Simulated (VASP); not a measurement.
**Single-point calculation of GaSe**

- system: GaSe (slab, 4 atoms in the cell)
- method: Kohn-Sham DFT of a periodic cell, PBE, VASP PAW PBE potentials, recommended, no spin polarisation (VASP 6.6.1)

The structure derives from an entry of the Crystallography Open Database. It belongs to a series of runs on one base structure; here: grid = ENCUT=280 k=7x7x1 vacuum=12 LDIPOL=True ISMEAR=0 SIGMA=0.05 EDIFF=1e-07.

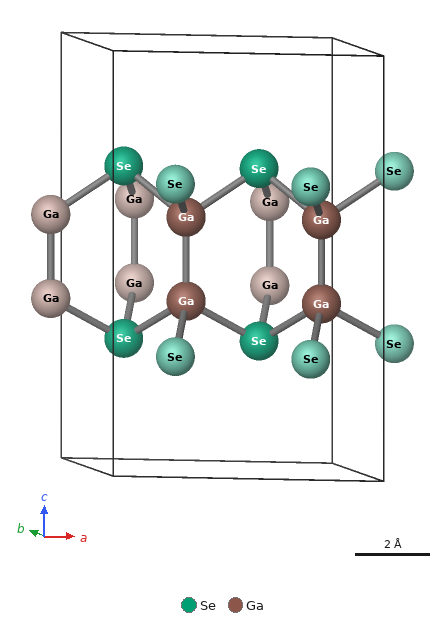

**Figure 1.** The structure as given in the input (ball-and-stick view of the 2 × 1 repeat of the cell, with the vacuum cut short, seen slightly off an axis; neighbours outside the cell are drawn fainter). Near neighbours in the crystal (not all of them lie inside the picture): Se has 3 Ga at 2.48 Å; Ga has 1 Ga at 2.32 Å and 3 Se at 2.48 Å.

INCAR
```
SYSTEM = GaSe
ALGO = Normal ; DIPOL = 0.5 0.5 0.500
EDIFF = 1E-7 ; ENCUT = 280
GGA = PE ; IDIPOL = 3
ISIF = 2 ; ISMEAR = 0
LASPH = .TRUE. ; LCHARG = .FALSE.
LDIPOL = .TRUE. ; LREAL = .FALSE.
LVACPOTAV = .TRUE. ; LVHAR = .TRUE.
LWAVE = .FALSE. ; NBANDS = 31
NELM = 120 ; PREC = Accurate
SIGMA = 0.05
```

KPOINTS
```
k-points
0
G
  7 7 1
  0 0 0
```

POSCAR
```
GaSe
1.0
    3.7420000000      0.0000000000      0.0000000000
   -1.8710000000      3.2406670600      0.0000000000
    0.0000000000      0.0000000000     16.7757000000
Se Ga
2 2
Direct
    0.3333333333      0.6666666667      0.3576601871
    0.3333333333      0.6666666667      0.6423398129
    0.6666666667      0.3333333333      0.4307279577
    0.6666666667      0.3333333333      0.5692720423
```

Machine: 1 thread of Intel Xeon (Granite Rapids), 96 GiB of memory available, shared host.

Command:
```bash
cat potpaw_PBE.64/Se/POTCAR potpaw_PBE.64/Ga_d/POTCAR > POTCAR
mpirun -np 1 vasp_std > vasp.out
```

OSZICAR
```
N       E                     dE             d eps       ncg     rms          rms(c)
DAV:   1     0.220159669979E+03    0.22016E+03   -0.13026E+04   528   0.884E+02
DAV:   2     0.131860977332E+02   -0.20697E+03   -0.19874E+03   586   0.250E+02
DAV:   3    -0.142822963643E+02   -0.27468E+02   -0.27240E+02   626   0.906E+01
DAV:   4    -0.153040592436E+02   -0.10218E+01   -0.10204E+01   621   0.191E+01
DAV:   5    -0.153296794731E+02   -0.25620E-01   -0.25618E-01   611   0.274E+00    0.522E+00
DAV:   6    -0.151038012791E+02    0.22588E+00   -0.35198E-01   723   0.908E+00    0.319E+00
DAV:   7    -0.150615868523E+02    0.42214E-01   -0.25086E-01   580   0.271E+00    0.562E-01
DAV:   8    -0.150621861336E+02   -0.59928E-03   -0.31494E-02   559   0.158E+00    0.295E-01
DAV:   9    -0.150619655325E+02    0.22060E-03   -0.43822E-03   589   0.624E-01    0.108E-01
DAV:  10    -0.150618386032E+02    0.12693E-03   -0.78074E-04   554   0.223E-01    0.404E-02
DAV:  11    -0.150617273904E+02    0.11121E-03   -0.22833E-04   559   0.900E-02    0.248E-02
DAV:  12    -0.150616752727E+02    0.52118E-04   -0.81141E-05   554   0.543E-02    0.165E-02
DAV:  13    -0.150617965337E+02   -0.12126E-03   -0.41699E-05   595   0.232E-02    0.168E-02
DAV:  14    -0.150618358118E+02   -0.39278E-04   -0.65146E-06   583   0.214E-02    0.121E-02
DAV:  15    -0.150619488197E+02   -0.11301E-03   -0.56283E-06   553   0.106E-02    0.462E-03
DAV:  16    -0.150619672830E+02   -0.18463E-04   -0.57689E-07   574   0.769E-03    0.298E-03
DAV:  17    -0.150619928718E+02   -0.25589E-04   -0.98652E-07   446   0.302E-03    0.787E-04
DAV:  18    -0.150619940391E+02   -0.11673E-05   -0.73624E-08   475   0.348E-03    0.395E-04
DAV:  19    -0.150619946127E+02   -0.57353E-06   -0.38043E-08   396   0.103E-03    0.174E-04
DAV:  20    -0.150619946348E+02   -0.22195E-07   -0.45580E-09   460   0.740E-04
   1 F= -.15061995E+02 E0= -.15061995E+02  d E =-.264005E-12
```

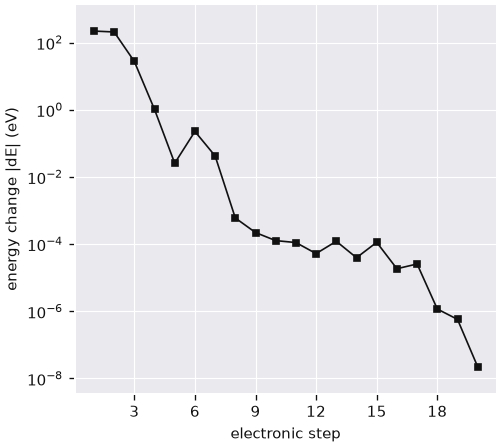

**Figure 2.** Convergence of the self-consistent field: energy change |dE| against the electronic step. It takes 20 electronic steps. The density is held fixed in the first few steps, and dE rises again when its update begins.

Parts of OUTCAR
```
SYSTEM = GaSe
   EDIFF = 1E-7
   ENCUT = 280
   GGA = PE
   ISIF = 2
   ISMEAR = 0
   LASPH = .TRUE.
   LREAL = .FALSE.
   NELM = 120
   PREC = Accurate

 Found      8 irreducible k-points:

 Following reciprocal coordinates:
            Coordinates               Weight
  0.000000  0.000000  0.000000      1.000000
  0.142857  0.000000  0.000000      6.000000
  0.285714  0.000000  0.000000      6.000000
  0.428571  0.000000  0.000000      6.000000
  0.142857  0.142857  0.000000      6.000000
  0.285714  0.142857  0.000000     12.000000
   k-points           NKPTS =      8   k-points in BZ     NKDIM =      8   number of bands    NBANDS=     31
   number of dos      NEDOS =    301   number of ions     NIONS =      4
   total plane-waves  NPLWV =  38400
   dimension x,y,z NGX =    20 NGY =   20 NGZ =   96
   dimension x,y,z NGXF=    40 NGYF=   40 NGZF=  192
   ions per type =               2   2
   NGX,Y,Z   is equivalent  to a cutoff of   8.89,  8.89,  9.51 a.u.
   NGXF,Y,Z  is equivalent  to a cutoff of  17.77, 17.77, 19.03 a.u.
 SYSTEM =  GaSe
   PREC   = accura    normal or accurate (medium, high low for compatibility)
   ISTART =      0    job   : 0-new  1-cont  2-samecut
   ICHARG =      2    charge: 1-file 2-atom 10-const
   ISPIN  =      1    spin polarized calculation?
   LNONCOLLINEAR =      F non collinear calculations
   LSORBIT =      F    spin-orbit coupling
   LASPH  =      T    aspherical Exc in radial PAW
   ENCUT  =  280.0 eV  20.58 Ry    4.54 a.u.   5.11  5.11 22.89*2*pi/ulx,y,z
   NELM   =    120;   NELMIN=  2; NELMDL= -5     # of ELM steps
   EDIFF  = 0.1E-06   stopping-criterion for ELM
   LREAL  =      F    real-space projection
   EDIFFG = 0.1E-05   stopping-criterion for IOM
   NSW    =      0    number of steps for IOM
   IBRION =     -1    ionic relax: 0-MD 1-quasi-New 2-CG
   NFREE  =      0    steps in history (QN), initial steepest desc. (CG)
   ISIF   =      2    stress and relaxation
   ISYM   =      2    0-nonsym 1-usesym 2-fastsym
   POTIM  = 0.5000    time-step for ionic-motion
   TEBEG  =    0.0;   TEEND  =   0.0 temperature during run
   PSTRESS=    0.0 pullay stress
   NELECT =      38.0000    total number of electrons
   NUPDOWN=      -1.0000    fix difference up-down
   EMIN   =  10.00;   EMAX   =-10.00  energy-range for DOS
   EFERMI =   0.00;   METHOD = LEGACY
   ISMEAR =     0;   SIGMA  =   0.05  broadening in eV -4-tet -1-fermi 0-gaus
   EFERMI_NEDOS =   21; number of points for ismear=-14 and -15
   IALGO  =     38    algorithm
   IMIX   =      4    mixing-type and parameters
     AMIX     =   0.40;   BMIX     =  1.00
     AMIX_MAG =   1.60;   BMIX_MAG =  1.00
  volume/ion in A,a.u.               =      50.86       343.21
  Fermi-wavevector in a.u.,A,eV,Ry     =   0.935829  1.768460 11.915650  0.875776
  Thomas-Fermi vector in A             =   2.062776
   LORBIT       =      0    0 simple, 1 ext, 2 COOP (PROOUT), +10 PAW based schemes
   GGA     = PE    functional components
   LHFCALC =     F    Hartree Fock is set to
   AEXX    =    0.0000 exact exchange contribution
   IVDW    =     0    specifies the selected vdW correction
   LEPSILON=     F    determine dielectric tensor
   LRPA    =     F    only Hartree local field effects (RPA)
 non-spin polarized calculation
 Gauss-broadening in eV      SIGMA  =   0.05
  energy-cutoff  :      280.00
  volume of cell :      203.43
 maximum number of plane-waves:      2179
   NGX = 11   NGY = 11   NGZ = 45

 number of electron      38.0000092 magnetization

 dipolmoment           0.000000      0.000000      0.000000 electrons x Angstroem

 Free energy of the ion-electron system (eV)
  ---------------------------------------------------
  ext. energy  EPLUGINS =         0.00000000
  ---------------------------------------------------
  free energy    TOTEN  =       -15.06199463 eV

  energy without entropy =      -15.06199463  energy(sigma->0) =      -15.06199463

 E-fermi :  -1.6830     XC(G=0):  -5.0017     alpha+bet : -4.2672

 val. band max:       -1.9243255079   @ k =   0.1429   0.0000   0.0000
 cond. band min:       0.4645153442   @ k =   0.0000   0.0000   0.0000
 fundamental gap:      2.3888408521
 Fermi energy:        -1.6830028533

 k-point     1 :       0.0000    0.0000    0.0000
  band No.  band energies     occupation
      1     -16.2690      2.00000
      2     -16.0855      2.00000
      3     -16.0855      2.00000
      4     -16.0042      2.00000
      5     -16.0042      2.00000
      6     -15.9766      2.00000
      7     -15.9766      2.00000
      8     -15.8050      2.00000
      9     -15.8050      2.00000
     10     -15.7670      2.00000
     11     -15.0612      2.00000
     12     -14.8178      2.00000
     13      -8.1684      2.00000
     14      -5.1438      2.00000
     15      -2.1742      2.00000
     16      -2.1742      2.00000
     17      -2.0267      2.00000
     18      -2.0267      2.00000
     19      -2.0148      2.00000
     20       0.4645      0.00000
     21       1.4459      0.00000
     22       2.9744      0.00000
     23       2.9745      0.00000
     24       3.5246      0.00000
     25       3.8559      0.00000
     26       4.6576      0.00000
     27       4.6576      0.00000
     28       5.4280      0.00000
     29       5.7743      0.00000
     30       7.3018      0.00000
     31       7.6057      0.00000

 k-point     2 :       0.1429    0.0000    0.0000
  band No.  band energies     occupation
      1     -16.2657      2.00000
      2     -16.1310      2.00000
      3     -16.0859      2.00000
      4     -16.0194      2.00000
      5     -16.0109      2.00000
      6     -15.9956      2.00000
      7     -15.9688      2.00000
      8     -15.8388      2.00000
      9     -15.8062      2.00000
     10     -15.7239      2.00000
     11     -14.8320      2.00000
     12     -14.6068      2.00000
     13      -8.0578      2.00000
     14      -5.1885      2.00000
     15      -3.4834      2.00000
     16      -3.2311      2.00000
     17      -2.5040      2.00000
     18      -2.3108      2.00000
     19      -1.9243      2.00000
     20       1.4033      0.00000
     21       1.7842      0.00000
     22       2.8787      0.00000
     23       3.2615      0.00000
     24       3.7847      0.00000
     25       3.8444      0.00000
     26       4.4872      0.00000
     27       5.2185      0.00000
     28       5.6126      0.00000
     29       5.9231      0.00000
     30       6.9866      0.00000
     31       7.4663      0.00000

 k-point     3 :       0.2857    0.0000    0.0000
  band No.  band energies     occupation
      1     -16.2612      2.00000
      2     -16.2048      2.00000
      3     -16.0918      2.00000
      4     -16.0882      2.00000
      5     -16.0219      2.00000
      6     -15.9765      2.00000
      7     -15.9501      2.00000
      8     -15.8577      2.00000
      9     -15.8098      2.00000
     10     -15.6873      2.00000
     11     -14.2751      2.00000
     12     -14.0910      2.00000
     13      -7.9989      2.00000
     14      -6.0981      2.00000
     15      -4.9194      2.00000
     16      -3.8305      2.00000
     17      -3.0985      2.00000
     18      -2.8398      2.00000
     19      -2.2304      2.00000
     20       0.8022      0.00000
     21       1.3396      0.00000
     22       3.2924      0.00000
     23       3.4864      0.00000
     24       3.5436      0.00000
     25       4.6129      0.00000
     26       4.7528      0.00000
     27       6.0499      0.00000
     28       6.1250      0.00000
     29       7.0541      0.00000
     30       7.1694      0.00000
     31       7.8765      0.00000

 k-point     4 :       0.4286    0.0000    0.0000
  band No.  band energies     occupation
      1     -16.2673      2.00000
      2     -16.2384      2.00000
      3     -16.1349      2.00000
      4     -16.0902      2.00000
      5     -16.0295      2.00000
      6     -15.9599      2.00000
      7     -15.9348      2.00000
      8     -15.8649      2.00000
      9     -15.8128      2.00000
     10     -15.6681      2.00000
     11     -13.7247      2.00000
     12     -13.5929      2.00000
     13      -8.4382      2.00000
     14      -7.2299      2.00000
     15      -5.0485      2.00000
     16      -3.5231      2.00000
     17      -3.4867      2.00000
     18      -3.1927      2.00000
     19      -3.0491      2.00000
     20       0.5670      0.00000
     21       0.7225      0.00000
     22       2.7638      0.00000
     23       2.8826      0.00000
     24       3.4242      0.00000
     25       5.3345      0.00000
     26       6.0161      0.00000
     27       6.3694      0.00000
     28       6.4736      0.00000
     29       7.3288      0.00000
     30       7.6968      0.00000
     31       8.0608      0.00000

 k-point     5 :       0.1429    0.1429    0.0000
  band No.  band energies     occupation
      1     -16.2614      2.00000
      2     -16.1857      2.00000
      3     -16.0889      2.00000
      4     -16.0729      2.00000
      5     -16.0163      2.00000
      6     -15.9847      2.00000
      7     -15.9572      2.00000
      8     -15.8524      2.00000
      9     -15.8096      2.00000
     10     -15.6953      2.00000
     11     -14.4403      2.00000
     12     -14.2434      2.00000
     13      -7.9586      2.00000
     14      -5.6844      2.00000
     15      -4.4854      2.00000
     16      -3.7643      2.00000
     17      -3.3468      2.00000
     18      -3.0140      2.00000
     19      -2.0278      2.00000
     20       1.6584      0.00000
     21       1.9511      0.00000
     22       2.6313      0.00000
     23       3.7876      0.00000
     24       3.8323      0.00000
     25       4.4180      0.00000
     26       4.6904      0.00000
     27       5.0670      0.00000
     28       5.7626      0.00000
     29       6.6303      0.00000
     30       6.7948      0.00000
     31       7.6668      0.00000

 k-point     6 :       0.2857    0.1429    0.0000
  band No.  band energies     occupation
      1     -16.2607      2.00000
      2     -16.2325      2.00000
      3     -16.1233      2.00000
      4     -16.0947      2.00000
      5     -16.0217      2.00000
      6     -15.9707      2.00000
      7     -15.9433      2.00000
      8     -15.8579      2.00000
      9     -15.8154      2.00000
     10     -15.6728      2.00000
     11     -13.8678      2.00000
     12     -13.7199      2.00000
     13      -8.1817      2.00000
     14      -6.7660      2.00000
     15      -4.9747      2.00000
     16      -4.1447      2.00000
     17      -3.8698      2.00000
     18      -3.4871      2.00000
     19      -2.5950      2.00000
     20       1.1629      0.00000
     21       1.6018      0.00000
     22       2.6236      0.00000
     23       3.6605      0.00000
     24       3.7378      0.00000
     25       5.1360      0.00000
     26       5.4440      0.00000
     27       5.8772      0.00000
     28       6.4626      0.00000
     29       7.0782      0.00000
     30       7.1659      0.00000
     31       7.9313      0.00000

 [... further k-points ...]

------------------------ aborting loop because EDIFF is reached ----------------------------------------

  FORCE on cell =-STRESS in cart. coord.  units (eV):
  Direction    XX          YY          ZZ          XY          YZ          ZX
  --------------------------------------------------------------------------------------
  -------------------------------------------------------------------------------------
  Total        0.8324505      0.8324505      2.0690661      0.0000000      0.0000000     -0.0000000
  in kB        6.5561693      6.5561693     16.2954401      0.0000000      0.0000000     -0.0000000
  external PRESSURE =       9.8025929 kB  Pullay stress =       0.0000000 kB

 VOLUME and BASIS-vectors are now :
 -----------------------------------------------------------------------------
  energy-cutoff  :      280.00
  volume of cell :      203.43
      direct lattice vectors                 reciprocal lattice vectors
     3.742000000  0.000000000  0.000000000     0.267236772  0.154289222  0.000000000
    -1.871000000  3.240667060  0.000000000     0.000000000  0.308578444  0.000000000
     0.000000000  0.000000000 16.775700000     0.000000000  0.000000000  0.059610031

 POSITION                                       TOTAL-FORCE (eV/Angst)
 -----------------------------------------------------------------------------------
     -0.00000      2.16044      6.00000         0.000000     -0.000000      0.110871
     -0.00000      2.16044     10.77570         0.000000     -0.000000     -0.110871
      1.87100      1.08022      7.22576        -0.000000     -0.000000     -1.262805
      1.87100      1.08022      9.54994        -0.000000      0.000000      1.262805
 -----------------------------------------------------------------------------------
    total drift:                               -0.000014      0.000008      0.000000

  FREE ENERGIE OF THE ION-ELECTRON SYSTEM (eV)
  ---------------------------------------------------
  free  energy   TOTEN  =       -15.0619946348 eV

  energy  without entropy=      -15.0619946348  energy(sigma->0) =      -15.06199463

 vacuum level on the upper side and lower side of the slab         4.043         4.043
```

CONTCAR
```
GaSe
   1.00000000000000
     3.7420000000000000    0.0000000000000000    0.0000000000000000
    -1.8710000000000000    3.2406670599999998    0.0000000000000000
     0.0000000000000000    0.0000000000000000   16.7757000000000005
  Se              Ga
     2     2
Direct
     0.3333333332999970    0.6666666667000030    0.3576601871000022
     0.3333333332999970    0.6666666667000030    0.6423398128999978
     0.6666666667000030    0.3333333332999970    0.4307279577000003
     0.6666666667000030    0.3333333332999970    0.5692720422999997

  0.00000000E+00  0.00000000E+00  0.00000000E+00
  0.00000000E+00  0.00000000E+00  0.00000000E+00
  0.00000000E+00  0.00000000E+00  0.00000000E+00
  0.00000000E+00  0.00000000E+00  0.00000000E+00
```

Summary

| quantity | value |
| --- | --- |
| outcome | converged |
| electrons treated | 38 |
| free energy | −15.0620 eV |
| Fermi energy | −1.683 eV |
| gap on the k-point mesh | 2.39 eV |
| largest force (length of the vector) | 1.263 eV/Å |
| wall time | 24 s |
| peak memory | 0.19 GiB |

Settings chosen away from the usual ones: grid = ENCUT=280 k=7x7x1 vacuum=12 LDIPOL=True ISMEAR=0 SIGMA=0.05 EDIFF=1e-07. The settings depart from the standard set-up of this series, which can bear on the numbers.
